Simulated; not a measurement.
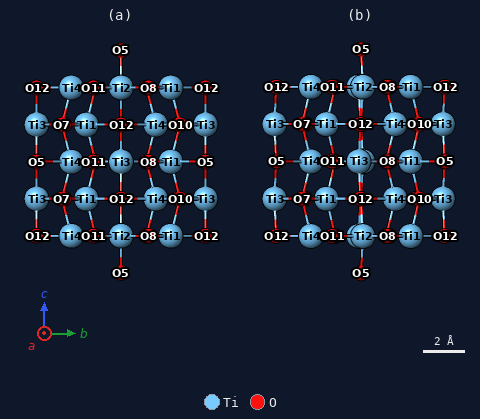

The structure of crystalline TiO2 (set up in I4/mmm) before (left) and after (right) a relaxation, at one scale.

Style: ball-and-stick. Shown: the atoms within 5.8 Å of the atom that moves most (axes of the conventional cell (2 times the calculation's cell)), along the a axis. Lengths and directions refer to the drawn axes.

Case: relaxed at 20 GPa.

Computed with an electronic-structure code, DFT LDA, scalar-relativistic, plane waves, PAW. Settings: plane-wave cutoff 420 eV; k-point mesh 8 × 8 × 8; occupations gaussian; smearing width 0.02 eV; target pressure 20 GPa; no spin polarisation; cell and atoms relaxed; force threshold 0.008 eV/Å; at most 50 steps.

> Describe what moved and what it gained.

The run was cut off at its time limit before it had confirmed the relaxation, so the last structure need not be the relaxed one. The energy falls by 25.2 meV per cell of the calculation in 24 geometry steps. With the target pressure of 20 GPa, the enthalpy E + pV changes by −13.5 meV per cell of the calculation. The largest force component goes from 0.29 to 0.046 eV/Å. The pressure goes from 21.09 to 19.84 GPa. The largest moves relative to the cell, 0.10 Å, are those of Ti atoms. Largest moves by element: Ti 0.10 Å, O 0.07 Å. The volume changes by +0.1 %, with a = b 8.323 → 8.299 Å (−0.3 %), c 3.653 → 3.677 Å (+0.7 %). Some distances before and after: O–Ti 2.122 → 2.066 Å, O–Ti 2.122 → 2.158 Å, O–Ti 1.744 → 1.765 Å, O–Ti 1.744 → 1.735 Å. Among the angles between lasting bonds that change: O–Ti–O 92.4° → 87.1°, O–Ti–O 165.0° → 170.1°, O–Ti–O 165.0° → 160.3°. The space group (tolerance 0.01 Å) goes from I4/mmm (No. 139) to I4/m (No. 87).

Time and hardware: the run behind this (12 atoms in its input) was stopped at its time limit after 16 min of wall time on 2 threads of Intel Xeon at 2.5 GHz (Skylake/Cascade Lake), with a peak memory of 0.75 GiB. Command: `dft run input.yaml --threads 2 --pin off --max-ram 5120MiB --backend cpu --events-out ev --progress --plain --runs-dir out`. The host was shared, so the time is rough. The program was a development build.
